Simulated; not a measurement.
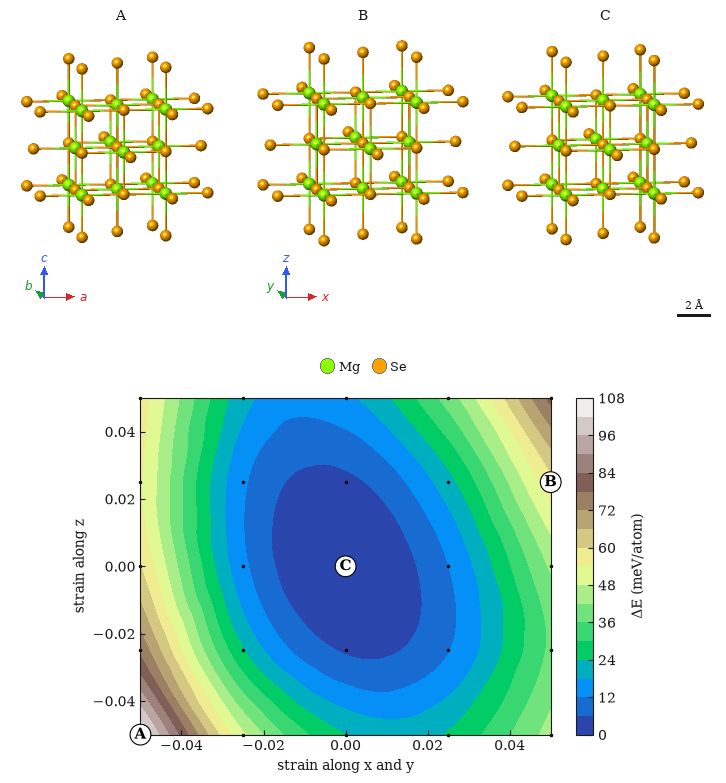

A crystal of MgSe (Fm-3m): the cell is strained equally along x and y and separately along z, with the atoms kept at their fractional coordinates. x, y and z are the Cartesian axes of the input. The map is interpolated between the computed points (dots). The lettered frames are marked on it. The picture is a ball-and-stick view of the conventional cell (4 times the calculation's cell), seen along the b axis, with a slight tilt. Lengths and directions refer to the drawn axes.

Theory: DFT PBEsol, scalar-relativistic, plane waves, PAW. Set-up: plane-wave cutoff 420 eV; k-point mesh 8 × 8 × 8; occupations gaussian; smearing width 0.05 eV; no spin polarisation. Energies (free energies at the smearing named) are counted from the cell as listed in its source, which wasn't relaxed.

Where is the lowest point of the map, and what else does it tell?

Answer. In pairs of (strain along x and y; strain along z): the lowest computed point lies at (0.000, 0.000) (0.0 meV/atom), the highest at (−0.050, −0.050) (106.9 meV/atom). The valley is tilted: raising the in-plane strain is made harder by raising the strain along z. Over the ranges scanned the energy rises more along the first axis, the in-plane strain. The pressure runs from −7.0 GPa at (0.050, 0.050) to 13.6 GPa at (−0.050, −0.050). The frames lie at A (−0.050, −0.050): 106.9 meV/atom, B (0.050, 0.025): 58.0 meV/atom, C (0.000, 0.000): 0.0 meV/atom.

Run times: 25 of the runs behind this (PBEsol single point; inputs of 2 atoms) took 1 to 1.9 s of wall time each (median 1.7 s), on one thread (processor not recorded). Launch command: `dft run input.yaml --threads 1 --pin off --max-ram 1228MiB --backend cpu --events-out ev --progress --plain --runs-dir out`. The program was a development build.
